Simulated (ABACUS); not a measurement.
Run report: BN, single-point calculation

The run: single-point calculation of BN (F-43m, 2 atoms in the cell). Method and program: Kohn-Sham DFT of a periodic cell, PBE, PseudoDojo NC SR 0.4.1 PBE standard, no spin polarisation (ABACUS 3.10.1).

The structure derives from a Materials Project entry.

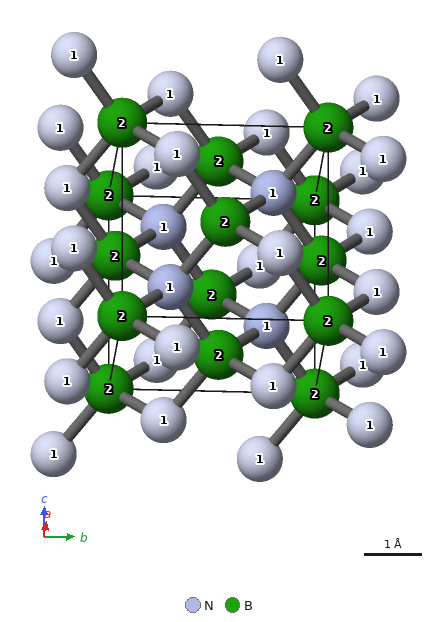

Fig. 1: The input geometry (ball-and-stick view of the cell 4 times as large as that of the calculation, set on its symmetry axes, seen at an oblique angle; neighbours outside the cell are drawn fainter; atoms are numbered from 1 in the order of the input). Near neighbours in the crystal (not all of them lie inside the picture): N has 4 B at 1.57 Å; B has 4 N at 1.57 Å.

### Key numbers

```json
{"quantity": "outcome", "value": "converged"}
{"quantity": "space group (tolerance 0.01 Å)", "value": "F-43m (216)"}
{"quantity": "electrons treated", "value": "8"}
{"quantity": "free energy", "value": "−364.7091 eV"}
{"quantity": "Fermi energy", "value": "14.508 eV"}
{"quantity": "gap on the k-point mesh", "value": "4.60 eV"}
{"quantity": "pressure", "value": "−0.80 GPa"}
{"quantity": "largest force (length of the vector)", "value": "under 0.001 eV/Å"}
{"quantity": "hardware", "value": "4 threads of AMD EPYC (Zen 5), 16 GiB of memory available, shared host"}
{"quantity": "wall time", "value": "1.8 s (CPU time 7 s)"}
{"quantity": "peak memory", "value": "0.2 GiB"}
```

### The input
```
INPUT_PARAMETERS
suffix              BN
calculation         scf
basis_type          pw
pseudo_dir          ./
symmetry            1
dft_functional      pbe
ecutwfc             84
pseudo_rcut         10
nspin               1
nbands              8
ks_solver           dav
smearing_method     fd
smearing_sigma      0.00367493
scf_thr             1e-08
scf_nmax            100
mixing_type         broyden
mixing_beta         0.7
cal_force           1
cal_stress          1
kpar                4
```

### File STRU
```
ATOMIC_SPECIES
N 14.0070 N.upf
B 10.8100 B.upf

LATTICE_CONSTANT
1.8897261246

LATTICE_VECTORS
0.0000000000 1.8130010000 1.8130010000
1.8130010000 0.0000000000 1.8130010000
1.8130010000 1.8130010000 0.0000000000

ATOMIC_POSITIONS
Direct

N
0.0
1
0.2500000000 0.2500000000 0.2500000000 1 1 1

B
0.0
1
0.0000000000 0.0000000000 0.0000000000 1 1 1
```

### File KPT
```
K_POINTS
0
Gamma
13 13 13 0 0 0
```

Launch command:
```bash
OMP_NUM_THREADS=1 mpirun -np 4 abacus > log
```

### The program's output
```
ABACUS v3.10.1

               Atomic-orbital Based Ab-initio Computation at UStc

 ------------------------------------------------------------------------------------

 READING GENERAL INFORMATION
                           global_out_dir = OUT.BN/
                           global_in_card = INPUT
                               pseudo_dir = ./
                              orbital_dir =
                                    DSIZE = 4
                                    GSIZE = 1

 READING UNITCELL INFORMATION
                                    ntype = 2
                  lattice constant (Bohr) = 1.88973
              lattice constant (Angstrom) = 1

 READING ATOM TYPE 1
                               atom label = N
                      L=0, number of zeta = 1
                      L=1, number of zeta = 1
                      L=2, number of zeta = 1
             number of atom for this type = 1

 READING ATOM TYPE 2
                               atom label = B
                      L=0, number of zeta = 1
                      L=1, number of zeta = 1
                      L=2, number of zeta = 1
             number of atom for this type = 1

                        TOTAL ATOM NUMBER = 2
DIRECT COORDINATES
    atom                   x                   y                   z     mag                  vx                  vy                  vz
taud_N1            0.2500000000        0.2500000000        0.2500000000  0.0000        0.0000000000        0.0000000000        0.0000000000
taud_B1            0.0000000000        0.0000000000        0.0000000000  0.0000        0.0000000000        0.0000000000        0.0000000000

                          Volume (Bohr^3) = 80.4305
                             Volume (A^3) = 11.9186

 Lattice vectors: (Cartesian coordinate: in unit of a_0)
                   +0              +1.813              +1.813
               +1.813                  +0              +1.813
               +1.813              +1.813                  +0
 Reciprocal vectors: (Cartesian coordinate: in unit of 2 pi/a_0)
            -0.275786           +0.275786           +0.275786
            +0.275786           -0.275786           +0.275786
            +0.275786           +0.275786           -0.275786
 The esolver type has been set to : ksdft_pw

                PAO radial cut off (Bohr) = 10

 Read in pseudopotential file is N.upf
                     pseudopotential type = NC
          exchange-correlation functional = PBE
                 nonlocal core correction = 1
                        valence electrons = 5
                                     lmax = 1
                           number of zeta = 2
                     number of projectors = 4
                           L of projector = 0
                           L of projector = 0
                           L of projector = 1
                           L of projector = 1
                PAO radial cut off (Bohr) = 10

 Read in pseudopotential file is B.upf
                     pseudopotential type = NC
          exchange-correlation functional = PBE
                 nonlocal core correction = 1
                        valence electrons = 3
                                     lmax = 1
                           number of zeta = 2
                     number of projectors = 4
                           L of projector = 0
                           L of projector = 0
                           L of projector = 1
                           L of projector = 1
     initial pseudo atomic orbital number = 8

 SETUP THE ELECTRONS NUMBER
             electron number of element N = 5
       total electron number of element N = 5
             electron number of element B = 3
       total electron number of element B = 3
            AUTOSET number of electrons:  = 8
                           occupied bands = 4
                                   NBANDS = 8
                                   NLOCAL = 18

 SETUP THE PLANE WAVE BASIS
 energy cutoff for charge/potential (unit:Ry) = 336
            fft grid for charge/potential = [ 30, 30, 30 ]
                        fft grid division = [ 1, 1, 1 ]
        big fft grid for charge/potential = [ 30, 30, 30 ]
                                     nbxx = 27000
                                     nrxx = 27000

 SETUP PLANE WAVES FOR CHARGE/POTENTIAL
                    number of plane waves = 8363
                         number of sticks = 547

 PARALLEL PW FOR CHARGE/POTENTIAL
     PROC   COLUMNS(POT)             PW
        1            547           8363
 --------------- sum -------------------
        1            547           8363
                            number of |g| = 135
                                  max |g| = 30.1189
                                  min |g| = 0

----------- Double Check Mixing Parameters Begin ------------
mixing_type: broyden
mixing_beta: 0.7
mixing_gg0: 1
mixing_gg0_min: 0.1
mixing_ndim: 8
----------- Double Check Mixing Parameters End ------------

 LATTICE VECTORS: (CARTESIAN COORDINATE: IN UNIT OF A0)
                   +0              +1.813              +1.813
               +1.813                  +0              +1.813
               +1.813              +1.813                  +0
                       right hand lattice = 1
                                   NORM_A = 2.56397
                                   NORM_B = 2.56397
                                   NORM_C = 2.56397
                           ALPHA (DEGREE) = 60
                           BETA  (DEGREE) = 60
                           GAMMA (DEGREE) = 60

 The lattice vectors have been changed (STRU_SIMPLE.cif)

(for optimal symmetric configuration:)
                             BRAVAIS TYPE = 3
                     BRAVAIS LATTICE NAME = 03. Cubic F (face-centered)
                                    ibrav = 3
                                    IBRAV = 3
                                  BRAVAIS = FACE CENTERED CUBIC
                       LATTICE CONSTANT A = 3.626
Original cell was already a primitive cell.
                        ROTATION MATRICES = 48
              PURE POINT GROUP OPERATIONS = 24
                   SPACE GROUP OPERATIONS = 24
                                       C2 = 3
                                       C3 = 8
                                       C4 = 0
                                       C6 = 0
                                       S1 = 6
                                       S3 = 0
                                       S4 = 6
                                       S6 = 0
                              POINT GROUP = T_d
                                       C2 = 3
                                       C3 = 8
                                       C4 = 0
                                       C6 = 0
                                       S1 = 6
                                       S3 = 0
                                       S4 = 6
                                       S6 = 0
               POINT GROUP IN SPACE GROUP = T_d

 SETUP K-POINTS
                                    nspin = 1
                   Input type of k points = Monkhorst-Pack(Gamma)
                                   nkstot = 2197
                       right hand lattice = 1
(for reciprocal lattice: )
                             BRAVAIS TYPE = 2
                     BRAVAIS LATTICE NAME = 02. Cubic I (body-centered)
                                    ibrav = 2
                       right hand lattice = 1
(for k-lattice: )
                             BRAVAIS TYPE = 2
                     BRAVAIS LATTICE NAME = 02. Cubic I (body-centered)
                                    ibrav = 2
                       right hand lattice = 1
                        ROTATION MATRICES = 48
                               nkstot_ibz = 84
K-POINTS REDUCTION ACCORDING TO SYMMETRY
     IBZ    DIRECT_X    DIRECT_Y    DIRECT_Z  WEIGHT  ibz2bz
       1  0.00000000  0.00000000  0.00000000  0.0005       0
       2  0.07692308  0.07692308  0.07692308  0.0036       1
       3  0.15384615  0.15384615  0.15384615  0.0036       2
       4  0.23076923  0.23076923  0.23076923  0.0036       3
       5  0.30769231  0.30769231  0.30769231  0.0036       4
       6  0.38461538  0.38461538  0.38461538  0.0036       5
       7  0.46153846  0.46153846  0.46153846  0.0036       6
       8  0.07692308  0.07692308  0.00000000  0.0027      14
       9  0.15384615  0.15384615  0.07692308  0.0109      15
      10  0.23076923  0.23076923  0.15384615  0.0109      16
      11  0.30769231  0.23076923  0.30769231  0.0109      17
      12  0.38461538  0.38461538  0.30769231  0.0109      18
      13  0.46153846  0.46153846  0.38461538  0.0109      19
      14  0.46153846  0.46153846 -0.46153846  0.0109      20
      15  0.46153846  0.38461538  0.38461538  0.0109      21
      16  0.38461538  0.30769231  0.30769231  0.0109      22
      17  0.30769231  0.23076923  0.23076923  0.0109      23
      18  0.23076923  0.15384615  0.15384615  0.0109      24
      19  0.15384615  0.07692308  0.07692308  0.0055      25
      20  0.15384615  0.15384615  0.00000000  0.0027      28
      21  0.23076923  0.23076923  0.07692308  0.0109      29
      22  0.30769231  0.15384615  0.30769231  0.0109      30
      23  0.38461538  0.38461538  0.23076923  0.0109      31
      24  0.46153846  0.46153846  0.30769231  0.0109      32
      25 -0.38461538  0.46153846  0.46153846  0.0109      33
      26  0.38461538  0.38461538 -0.46153846  0.0109      34
      27  0.46153846  0.30769231  0.30769231  0.0109      35
      28  0.38461538  0.23076923  0.23076923  0.0109      36
      29  0.30769231  0.15384615  0.15384615  0.0055      37
      30  0.23076923  0.23076923  0.00000000  0.0027      42
[... 54 further k points ...]

                               nkstot now = 84
[... K-POINTS DIRECT COORDINATES: 84 rows ...]

           k-point number in this process = 21
       minimum distributed K point number = 21
[... stars of the k points ...]

[... K-POINTS CARTESIAN COORDINATES: 21 rows ...]

[... K-POINTS DIRECT COORDINATES: 21 rows ...]

 SETUP PLANE WAVES FOR WAVE FUNCTIONS
     energy cutoff for wavefunc (unit:Ry) = 84
              fft grid for wave functions = [ 30, 30, 30 ]
                    number of plane waves = 1639
                         number of sticks = 187

 PARALLEL PW FOR WAVE FUNCTIONS
     PROC   COLUMNS(POT)             PW
        1            187           1639
 --------------- sum -------------------
        1            187           1639

 SETUP NONLOCAL PSEUDOPOTENTIALS IN PLANE WAVE BASIS
 N non-local projectors:
 projector 1 L=0
 projector 2 L=0
 projector 3 L=1
 projector 4 L=1
 B non-local projectors:
 projector 1 L=0
 projector 2 L=0
 projector 3 L=1
 projector 4 L=1
      TOTAL NUMBER OF NONLOCAL PROJECTORS = 16

 Init Non-Local PseudoPotential table :
 Init Non-Local-Pseudopotential done.

                                     npwx = 1056

 Make real space PAO into reciprocal space.
       max mesh points in Pseudopotential = 1001
     dq(describe PAO in reciprocal space) = 0.01
                                    max q = 1104

 number of pseudo atomic orbitals for N is 2
WARNING: norm of atomic wavefunction # 2 of atomic type N is 0.999999, renormalized

 number of pseudo atomic orbitals for B is 2
WARNING: norm of atomic wavefunction # 2 of atomic type B is 0.999877, renormalized

 -------------------------------------------
 SELF-CONSISTENT
 -------------------------------------------
                                 init_chg = atomic

 PW ALGORITHM --------------- ION=   1  ELEC=   1--------------------------------

 Density error is 0.21221881292
                          Error Threshold = 0.01
----------------------------------------------------------
     Energy           Rydberg                 eV
----------------------------------------------------------
 E_KohnSham     -26.7503447810       -363.9571124864
 E_Harris       -25.7079726982       -349.7749127241
 E_Fermi        0.9672380012         13.1599481382
----------------------------------------------------------

 PW ALGORITHM --------------- ION=   1  ELEC=   2--------------------------------

 Density error is 0.0538782784135
                          Error Threshold = 0.0026527351615
----------------------------------------------------------
     Energy           Rydberg                 eV
----------------------------------------------------------
 E_KohnSham     -26.7942138563       -364.5539818764
 E_Harris       -27.2258317922       -370.4264451632
 E_Fermi        0.9856626561         13.4106284282
----------------------------------------------------------

 PW ALGORITHM --------------- ION=   1  ELEC=   3--------------------------------

 Density error is 0.00189386938384
                          Error Threshold = 0.000673478480169
----------------------------------------------------------
     Energy           Rydberg                 eV
----------------------------------------------------------
 E_KohnSham     -26.8053681844       -364.7057442958
 E_Harris       -26.7132954572       -363.4530305757
 E_Fermi        1.0556071522         14.3622721201
----------------------------------------------------------

 PW ALGORITHM --------------- ION=   1  ELEC=   4--------------------------------

 Density error is 3.29861217161e-05
                          Error Threshold = 2.36733672979e-05
----------------------------------------------------------
     Energy           Rydberg                 eV
----------------------------------------------------------
 E_KohnSham     -26.8056055537       -364.7089738710
 E_Harris       -26.7945755727       -364.5589032801
 E_Fermi        1.0657735682         14.5005933050
----------------------------------------------------------

 PW ALGORITHM --------------- ION=   1  ELEC=   5--------------------------------

 Density error is 9.17583939969e-07
                          Error Threshold = 4.12326521452e-07
----------------------------------------------------------
     Energy           Rydberg                 eV
----------------------------------------------------------
 E_KohnSham     -26.8056150427       -364.7091029758
 E_Harris       -26.8066617214       -364.7233437689
 E_Fermi        1.0663001461         14.5077577655
----------------------------------------------------------

 PW ALGORITHM --------------- ION=   1  ELEC=   6--------------------------------

 Density error is 8.81872873043e-09
                          Error Threshold = 1.14697992496e-08
----------------------------------------------------------
     Energy           Rydberg                 eV
----------------------------------------------------------
 E_KohnSham     -26.8056152476       -364.7091057635
 E_KS(sigma->0) -26.8056152476       -364.7091057635
 E_Harris       -26.8056809709       -364.7099999748
 E_band         1.8758427766         25.5221503134
 E_one_elec     4.5847561084         62.3788070149
 E_Hartree      3.6009283314         48.9931433962
 E_xc           -8.7304368855        -118.7836876720
 E_Ewald        -26.2608628019       -357.2973685026
 E_entropy(-TS) -0.0000000000        -0.0000000000
 E_descf        0.0000000000         0.0000000000
 E_exx          0.0000000000         0.0000000000
 E_Fermi        1.0663086337         14.5078732443
----------------------------------------------------------

 charge density convergence is achieved
 final etot is -364.70910576 eV
 EFERMI = 14.507873244 eV

 STATE ENERGY(eV) AND OCCUPATIONS    NSPIN == 1
 1/21 kpoint (Cartesian) = 0.0000 0.0000 0.0000 (1037 pws)
       1       -9.09685    0.000910332
       2        11.0110    0.000910332
       3        11.0110    0.000910332
       4        11.0110    0.000910332
       5        19.8432    4.14143e-50
       6        19.8432    4.14143e-50
       7        19.8432    4.14143e-50
       8        21.2285    3.84182e-62

 2/21 kpoint (Cartesian) = 0.021214 0.021214 0.021214 (1028 pws)
       1       -8.95385     0.00728266
       2        10.2319     0.00728266
       3        10.8573     0.00728266
       4        10.8573     0.00728266
       5        20.0127    1.11718e-50
       6        20.0755    3.17882e-51
       7        20.0755    3.17882e-51
       8        21.7180    1.72321e-65

 3/21 kpoint (Cartesian) = 0.042429 0.042429 0.042429 (1025 pws)
       1       -8.52932     0.00728266
       2        8.38508     0.00728266
       3        10.4724     0.00728266
       4        10.4724     0.00728266
       5        20.2810    5.21495e-53
       6        20.6374    4.18845e-56
       7        20.6374    4.18845e-56
       8        22.9099    7.64299e-76

 4/21 kpoint (Cartesian) = 0.063643 0.063643 0.063643 (1041 pws)
       1       -7.83948     0.00728266
       2        6.14906     0.00728266
       3        10.0061     0.00728266
       4        10.0061     0.00728266
       5        20.5492    2.44358e-55
       6        21.2291    3.03658e-61
       7        21.2291    3.03658e-61
       8        24.1808    6.98412e-87

 5/21 kpoint (Cartesian) = 0.084857 0.084857 0.084857 (1056 pws)
       1       -6.92448     0.00728266
       2        3.90960     0.00728266
       3        9.58061     0.00728266
       4        9.58061     0.00728266
       5        20.7978    1.69264e-57
       6        21.6035    1.69995e-64
       7        21.6035    1.69995e-64
       8        25.1790        0.00000

 6/21 kpoint (Cartesian) = 0.10607 0.10607 0.10607 (1038 pws)
       1       -5.89076     0.00728266
       2        1.93224     0.00728266
       3        9.26810     0.00728266
       4        9.26810     0.00728266
       5        20.9871    3.84056e-59
       6        21.7302    1.34850e-65
       7        21.7302    1.34850e-65
       8        25.8224        0.00000

[... levels at 15 further k points ...]

------------------------------------------------------------------------------------------
 TOTAL-FORCE (eV/Angstrom)
------------------------------------------------------------------------------------------
                        N1         0.0000000000         0.0000000000         0.0000000000
                        B1         0.0000000000         0.0000000000         0.0000000000
------------------------------------------------------------------------------------------

----------------------------------------------------------------
 TOTAL-STRESS (KBAR)
----------------------------------------------------------------
        -8.0228820064         0.0000000000         0.0000000000
         0.0000000000        -8.0228820064        -0.0000000000
         0.0000000000        -0.0000000000        -8.0228820064
----------------------------------------------------------------
 TOTAL-PRESSURE: -8.022882 KBAR

 --------------------------------------------
 !FINAL_ETOT_IS -364.7091057634697790 eV
 --------------------------------------------
```
